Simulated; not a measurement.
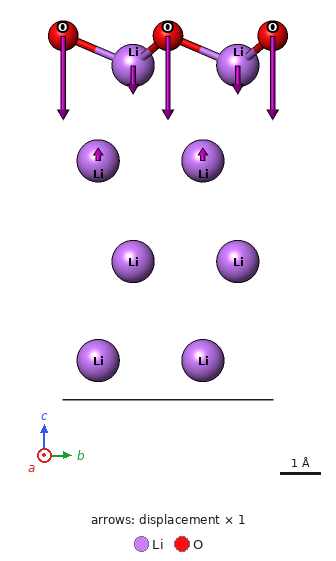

This is a constrained relaxation of a slab of composition Li₄O (cut from the P6_3/mmc phase). The starting structure is drawn; purple arrows show the displacements, at their true length.

A ball-and-stick model of the 2 × 2 repeat of the cell, outlined in the plane, without the vacuum, seen along the a axis.

Case: O put at a hollow Li-Li-Li site. The slab is the (0 0 1) face of Li with O on it. 2 atoms are held fixed.

The calculation used an electronic-structure code, DFT r2SCAN, scalar-relativistic, plane waves, PAW.

Input file:
```yaml
crystal:
  lattice:
    - [3.0926129057, 0.0, 0.0]
    - [-1.5463064529, 2.6782813404, 0.0]
    - [0.0, 0.0, 26.5962151022]
  atoms:
    - { symbol: Li, position: [0.6666666667, 0.3333333333, 0.3195943471] }
    - { symbol: Li, position: [0.3333333333, 0.6666666667, 0.4147985591] }
    - { symbol: Li, position: [0.6666666667, 0.3333333333, 0.5115896753] }
    - { symbol: Li, position: [0.3333333333, 0.6666666667, 0.6033286845] }
    - { symbol: O, position: [0.0, 0.0, 0.6319041791] }
basis:
  ecutwfc: 500
kpoints:
  mp_grid: { grid: [9, 9, 1] }
hamiltonian:
  xc: r2scan
scf:
  occupations: { method: gaussian, width: 0.1 }
output:
  forces: true
  eigenvalues: true
relax:
  adjacent_minimum: "off"
  f_tol: 0.03
  max_steps: 70
  constraints: [{ sites: [0, 1] }]
efield:
  axis: 3
  dipole_correction: true
```

### Describe the change and its energy.

After 14 geometry steps the energy has fallen by 4.707 eV per cell of the calculation. The largest force component left free by the constraints goes from 2.4 to 0.0065 eV/Å. The forces were under the threshold at step 10 (counted from 0), but the run went on from there. The largest move is that of O5, 2.17 Å along the normal (−c). Largest moves by element: O 2.17 Å, Li 0.75 Å. The cell doesn't change. Some distances before and after: Li3–O5 3.664 → 1.912 Å, Li3–Li4 3.023 → 2.233 Å, Li4–O5 1.941 → 1.902 Å. New near contacts form: Li3–O5 (3.66 → 1.91 Å). Bond angles that change, for instance: O5–Li4–O5 105.7° → 108.8°, Li4–O5–Li4 105.7° → 108.8°. The run may lie on a higher electronic state than the lowest, so the end point isn't shown to be the ground-state structure.

Limits of the set-up: the periodic images lie only 3.1 Å apart, so the values are limited by the cell's size.

Cost: the r2SCAN relaxation behind this (5 atoms in its input) took 2.5 min on one thread (processor not recorded). The program was a development build.
